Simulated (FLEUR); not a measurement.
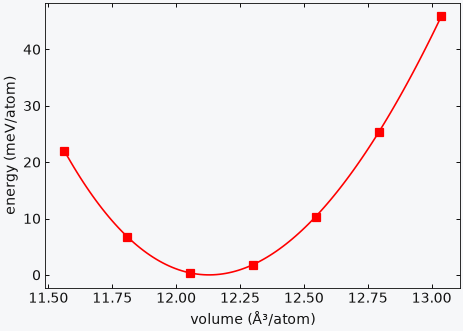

Plotted: energy against volume for ZrN, space group P-3m1 (No. 164).

Structure:
```yaml
crystal:
  lattice:
    - [3.20902, 0.00000, 0.00000]
    - [-1.60451, 2.77909, 0.00000]
    - [0.00000, 0.00000, 5.51692]
  atoms:
    - { symbol: Zr, position: [0.33333, 0.66667, 0.25473] }
    - { symbol: Zr, position: [0.66667, 0.33333, 0.74527] }
    - { symbol: N, position: [0.00000, 0.00000, 0.50000] }
    - { symbol: N, position: [0.00000, 0.00000, 0.00000] }
```

Method: all-electron LAPW DFT, no spin polarisation; energies at scaled volumes of the given cell, shape and fractions fixed, counted from the fit's minimum, third-order Birch-Murnaghan fit (FLEUR MaX-R8.1 (later development tree)). Level: PBE.

- k mesh: 10×10×5
- occupations: Fermi–Dirac
- smearing width: 0.05 eV
- potentials: all electron
- program settings: basis FLAPW, kmax 4.71 1/bohr

Give the values behind the plot as a table.

| volume (Å³/atom) | energy (meV/atom) |
| --- | --- |
| 11.56 | 21.98 |
| 11.81 | 6.78 |
| 12.05 | 0.34 |
| 12.30 | 1.83 |
| 12.55 | 10.34 |
| 12.79 | 25.27 |
| 13.04 | 45.92 |

Keep in mind: the atomic fractions, and in a volume scan the shape, are frozen while scaling, which makes layered, chain and framework solids too stiff.
